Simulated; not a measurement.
System: rocksalt BaTe, space group Fm-3m, 2 atoms in the primitive cell, relaxed with r2SCAN; cubic a = 7.067 Å. Starting point: PBE, built-in PAW set, no spin polarisation, no spin-orbit coupling, 4×4×4 k mesh, 420 eV cutoff, fixed occupations. Many-body step: G0W0 with empty bands 1200, screening cutoff 300 eV and frequency treatment contour deformation.

In PBE the smallest gap over these k points is 1.65 eV, with direct gaps of 2.01 eV at X, 2.86 eV at Γ and 4.39 eV at W.

What does G0W0 give?

Over the k points that were corrected, the smallest gap goes from 1.65 eV in PBE (Γ to X) to 2.75 eV in G0W0 (Γ to X), a change of +1.10 eV (+66 %). Counted from the valence top, the lowest empty level moves by +1.10 eV at X, +1.08 eV at Γ and +1.22 eV at W; over the 6 points that were corrected the shifts run from +1.08 to +1.22 eV: a spread of 0.14 eV on a mean of 1.14 eV, so one scissor shift describes this level well. The quasiparticle weight (renormalisation factor) lies between 0.74 and 0.79 for the top filled and first empty levels.

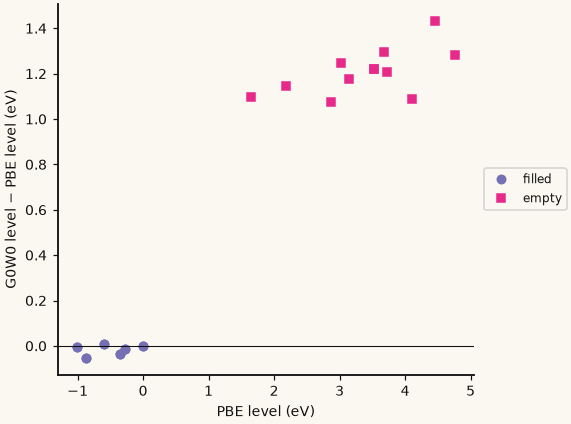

Change of each level from PBE to G0W0 against its PBE energy, both sets counted from their own valence top.

| k point | PBE direct gap (eV) | G0W0 direct gap (eV) |
| --- | --- | --- |
| X | 2.01 | 3.14 |
| Γ | 2.86 | 3.94 |
| W | 4.39 | 5.66 |

Spin-orbit coupling is left out, which matters for Ba and Te. The k mesh is thin for GW. Bands, cutoffs and mesh are finite, so these values aren't at the basis limit.

Timing: the run behind this (2 atoms in its input) took 38 s of wall time on one NVIDIA H100 GPU, with 2 threads of AMD EPYC 7R13 (Zen 3). The host was shared, and the program was a development build.
